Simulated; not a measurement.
System: HfO₂, space group P4_2/nmc (No. 137).

Structure:
```xyz
6
Lattice="3.5768 0.0000 0.0000 0.0000 3.5768 0.0000 0.0000 0.0000 5.2027" Properties=species:S:1:pos:R:3 pbc="T T T"
Hf    1.7884    1.7884    2.6013
Hf    0.0000    0.0000    0.0000
O     0.0000    1.7884    3.6219
O     1.7884    0.0000    4.1821
O     1.7884    0.0000    1.5808
O     0.0000    1.7884    1.0206
```

Displacement pattern for amplitude 1 (x, y, z for each atom, in the order of the cell):
```
atom     x     y      z
 Hf1  0.00  0.00  -0.18
 Hf2  0.00  0.00  -0.18
  O3  0.00  0.00   1.00
  O4  0.00  0.00   1.00
  O5  0.00  0.00   1.00
  O6  0.00  0.00   1.00
```

Method: a normal mode of the cell frozen into a crystal at growing amplitude, by plane-wave density functional theory with PAW datasets, free energies less that of the undisturbed cell, pressure positive in compression; scalar-relativistic. Level: r2SCAN, no spin polarisation.

```
       setting                   value
   wave cutoff                  500 eV
        k mesh                   6×6×6
   occupations                Gaussian
smearing width                 0.05 eV
       k shift  (0, 0, 0) (mesh steps)
         start                 relaxed
```

The points at mode amplitude −0.15, −0.05, 0.1 and 0.2 follow from computed ones by symmetry.

What does the calculation give for the energy change, force along the mode, pressure and gap on the k mesh against mode amplitude? The mode amplitude takes the values −0.200, −0.150, −0.100, −0.050, 0.000, 0.025, 0.050, 0.075, 0.100, 0.125, 0.150, 0.175, 0.200 Å.

The energy rises on both sides of the starting structure, which is therefore a minimum along this path. The energy change is 552.0 meV/cell at mode amplitude −0.200 Å and 552.0 meV/cell at 0.200 Å; the lowest computed point is at mode amplitude 0.000 Å (0.0 meV/cell), in a single well. The force along the mode falls from 5.4 eV/Å at mode amplitude −0.200 Å to −5.4 eV/Å at 0.200 Å, and changes sign near 0.000 Å. The pressure goes from 5.926 GPa at mode amplitude −0.200 Å to 5.926 GPa at 0.200 Å, not monotonically, with a low of −0.011 GPa at 0.000 Å.

```csv
"mode amplitude, largest move (Å)",energy change (meV/cell),force along the mode (eV/Å),pressure (GPa),gap on the k mesh (eV)
-0.200,552.0,5.4,5.926,5.129
-0.150,313.0,4.1,3.352,5.186
-0.100,140.0,2.8,1.492,5.246
-0.050,35.1,1.4,0.366,5.275
0.000,0.0,0.0,-0.011,5.265
0.025,8.8,-0.7,0.084,5.268
0.050,35.1,-1.4,0.366,5.275
0.075,78.9,-2.1,0.836,5.264
0.100,140.0,-2.8,1.492,5.246
0.125,218.1,-3.5,2.331,5.216
0.150,313.0,-4.1,3.352,5.186
0.175,424.4,-4.8,4.552,5.156
0.200,552.0,-5.4,5.926,5.129
```

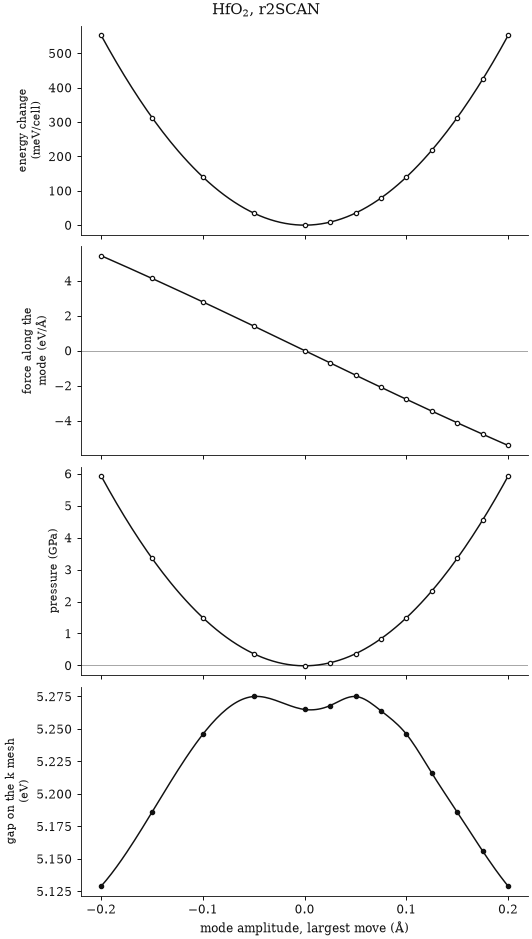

Time and hardware: 9 of the runs behind this (r2SCAN single point; inputs of 6 atoms) took 12 to 21 s of wall time each (median 16 s), on 2 threads of Intel Xeon Platinum 8259CL (Skylake/Cascade Lake). Launch command: `dft run input.yaml --threads 2 --pin off --max-ram 5120MiB --backend cpu --events-out ev --progress --plain --runs-dir out`. The hosts were shared, so the times are rough. The program was a development build.
